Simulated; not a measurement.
# ZnCdTe2: a jump into a vacancy on the Te sites

This session takes ZnCdTe2 and sets out to relax the cell and find the energy that an atom of Te needs to jump into a neighbouring vacancy.

Method: DFT PBEsol, scalar-relativistic, plane waves, PAW.

### Step 1. Starting point

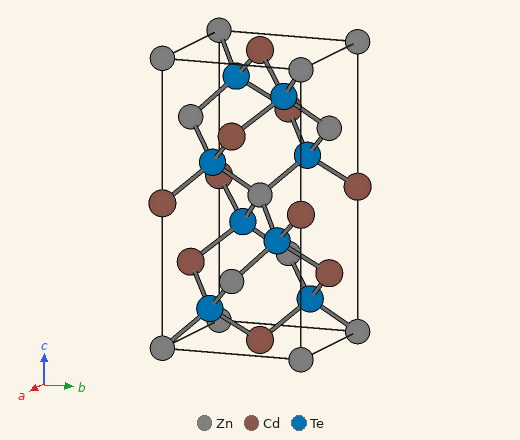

Start, viewed slightly off an axis; zinc grey, cadmium brown, tellurium blue. Atoms on the faces are drawn again on the opposite ones. The cell drawn here is the conventional one.

Coordinates:

```xyz
8
Lattice="-3.1788 3.1788 6.2864 3.1788 -3.1788 6.2864 3.1788 3.1788 -6.2864" Properties=species:S:1:pos:R:3 pbc="T T T"
Zn    0.0000    3.1788    3.1432
Zn    0.0000    0.0000    0.0000
Cd    3.1788    0.0000    3.1432
Cd    0.0000    0.0000    6.2864
Te    1.5894    1.7424    4.7148
Te    1.5894    1.4363   -1.5716
Te    1.4363    4.7682    1.5716
Te    1.7424   -1.5894    7.8579
```

Source of the structure: the Materials Project (structure only).

### Step 2. Quick check of gap, pressure and forces

input.yaml

```yaml
crystal:
  lattice:
    - [-3.178772695, 3.178772695, 6.28635433]
    - [3.178772695, -3.178772695, 6.28635433]
    - [3.178772695, 3.178772695, -6.28635433]
  atoms:
    - { symbol: Zn, position: [0.75, 0.25, 0.5] }
    - { symbol: Zn, position: [0.0, 0.0, 0.0] }
    - { symbol: Cd, position: [0.25, 0.75, 0.5] }
    - { symbol: Cd, position: [0.5, 0.5, 0.0] }
    - { symbol: Te, position: [0.64907164, 0.625, 0.52407164] }
    - { symbol: Te, position: [0.10092836, 0.125, 0.47592836] }
    - { symbol: Te, position: [0.875, 0.35092836, 0.97592836] }
    - { symbol: Te, position: [0.375, 0.89907164, 0.02407164] }
basis:
  ecutwfc: 420
kpoints:
  mp_grid: { grid: [4, 4, 4] }
hamiltonian:
  xc: pbesol
scf:
  occupations: { method: gaussian, width: 0.1 }
output:
  forces: true
  stress: true
  eigenvalues: true
```

The run is started by

```console
$ dft run input.yaml --threads 4 --pin off --max-ram 9216MiB --backend cpu --events-out ev --progress --plain --runs-dir out
```

The program printed, shortened:

```text
[...]
SCF converged after 8 iterations
Free energy (F): -50539.074506 eV
[...]
E sigma→0 (E₀):  -50539.074506 eV
Fermi energy:    7.265107 eV
[...]
--- Forces (eV/Å), atoms counted from 1 ---
  atom   1  Zn    -0.00000000     0.00000000    -0.00000000
  atom   2  Zn    -0.00000000    -0.00000000    -0.00000000
  atom   3  Cd    -0.00000000     0.00000000     0.00000000
  atom   4  Cd    -0.00000000     0.00000000     0.00000000
  atom   5  Te     0.00000000    -0.02585201     0.00000000
  atom   6  Te     0.00000000     0.02585201     0.00000000
  atom   7  Te     0.02585201    -0.00000000     0.00000000
  atom   8  Te    -0.02585201     0.00000000    -0.00000000
[...]
--- Stress (GPa, compression-positive) ---
       -1.275838       0.000000       0.000000
       -0.000000      -1.275838      -0.000000
        0.000000       0.000000      -1.207737
  P = ⅓ Tr σ = -1.2531 GPa (-12.531 kbar)
--- Band table (eV; the first three rows and the last of 13) ---
[...]
```

Wall time 5.6 s (4 threads of Intel Xeon Platinum 8375C at 2.90GHz (Ice Lake), shared host); peak memory 0.89 GiB.

From the probe: pressure -1.3 GPa, largest force 0.03 eV/Å, gap on this mesh 0.78 eV. By this gap the next run takes a mesh of 6×6×6 and a smearing of 0.02 eV.

[end of part 1 of 3]
